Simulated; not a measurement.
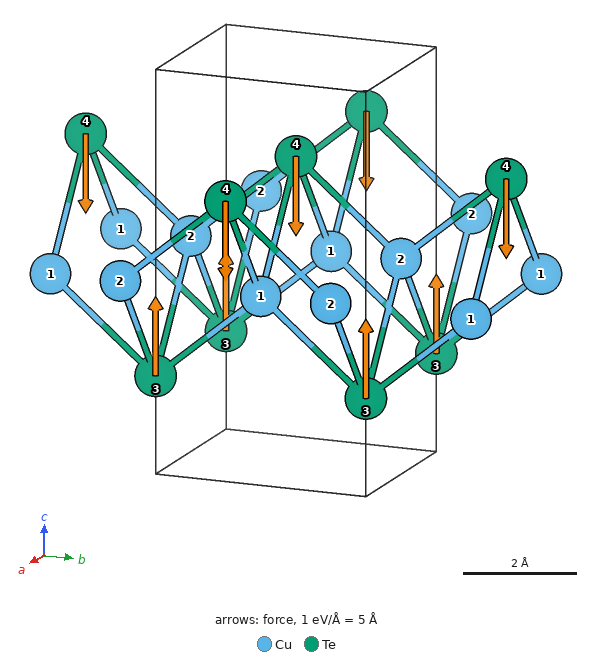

Starting geometry of solid CuTe (set up in Pmmn) with the computed forces as orange arrows. A ball-and-stick model of the cell of the calculation, seen slightly off an axis.

Case: volume × 1.03, shape and atoms relaxed.

All numbers below come from an electronic-structure code, DFT r2SCAN, scalar-relativistic, plane waves, PAW.

Input file:
```yaml
crystal:
  lattice:
    - [3.2946672757, 0.0, 0.0]
    - [0.0, 4.0349355896, 0.0]
    - [0.0, 0.0, 7.4429791976]
  atoms:
    - { symbol: Cu, position: [0.0, 0.5, 0.4671087263] }
    - { symbol: Cu, position: [0.5, 0.0, 0.5328912737] }
    - { symbol: Te, position: [0.0, 0.0, 0.2426770429] }
    - { symbol: Te, position: [0.5, 0.5, 0.7573229571] }
basis:
  ecutwfc: 500
kpoints:
  mp_grid: { grid: [12, 10, 6] }
hamiltonian:
  xc: r2scan
scf:
  occupations: { method: gaussian, width: 0.1 }
output:
  forces: true
  stress: true
  eigenvalues: true
relax:
  adjacent_minimum: "off"
  f_tol: 0.01
  max_steps: 30
  cell: { stress_tol: 0.1, fix: [volume] }
```

Command:
```bash
dft run input.yaml --threads 1 --pin off --max-ram 2560MiB --backend cpu --events-out ev --progress --plain --runs-dir out
```

Question: Is this structure relaxed? If not, where do the atoms go?

Answer: It isn't relaxed: the largest force vector, on Te atoms, is 0.30 eV/Å. The atoms end up moving mostly along the starting forces (cosine between the two patterns 0.99). The energy falls by 3.4 meV per atom in 3 accepted moves (4 points after the start). Largest force component: 0.3 eV/Å at the start, 0.0086 eV/Å at the end. The pressure goes from −1.86 to −0.41 GPa. At 1 point the geometry stayed and the basis and grid were re-selected for the new cell (energy shift of less than 0.05 meV per atom at most each time). The largest moves relative to the cell, 0.047 Å, are those of Te3 and Te4. Te3 goes along +c. By element the largest moves are Te 0.047 Å, Cu 0.007 Å. The drawn cell changes at constant volume: a 3.295 → 3.278 Å (−0.5 %), b 4.035 → 4.007 Å (−0.7 %), c 7.443 → 7.533 Å (+1.2 %). Among the contacts that change: Cu1–Te4 2.717 → 2.689 Å, Cu1–Te3 2.619 → 2.596 Å, Cu1–Cu2 2.650 → 2.633 Å. The space group stays Pmmn (No. 59).

Time and hardware: the r2SCAN fixed-volume relaxation behind this (4 atoms in its input) took 3.5 min of wall time on one thread (processor not recorded). The program was a development build.
